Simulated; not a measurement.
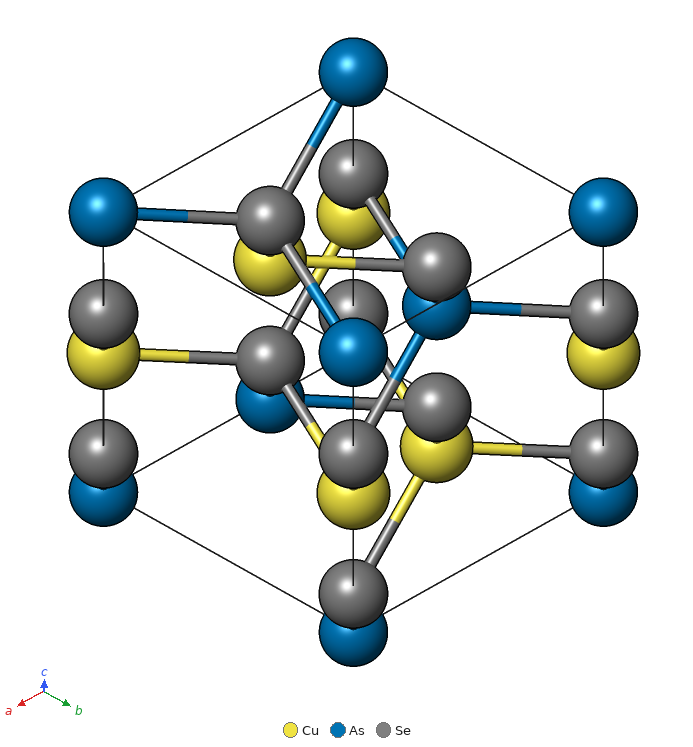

Ball-and-stick drawing of the structure, looking along [111]. The outline marks the conventional unit cell.

Unit-cell dimensions: a = 4.391 Å, b = 4.391 Å, c = 17.571 Å, α = 90.00°, β = 90.00°, γ = 120.00°.

The composition is CuAsSe₂.

Question: Which of the Bravais lattices applies?

Answer: Rhombohedral (trigonal R) lattice; the crystal system is trigonal.

Question: What are the neighbours of Cu?

Answer: Four Se in a distorted tetrahedral arrangement at about 2.4 to 2.6 Å.

Question: What does the coordination shell of As look like?

Answer: Four Se in a distorted tetrahedral arrangement at about 2.4 to 2.6 Å.

Question: What kind of network do the bonds form?

Answer: The bonds build a three-dimensional framework.

The initial geometry was a structure listed in the Materials Project. Earlier steps of the study may have refined or changed the cell and positions. An electronic-structure calculation with the program was run on it.

Cost: the PBE single point behind this (4 atoms in its input) took 28 s (wall time) on one thread (processor not recorded). Command: `dft run input.yaml --threads 1 --pin off --max-ram 2560MiB --backend cpu --events-out ev --progress --plain --runs-dir out`. The program was a development build.
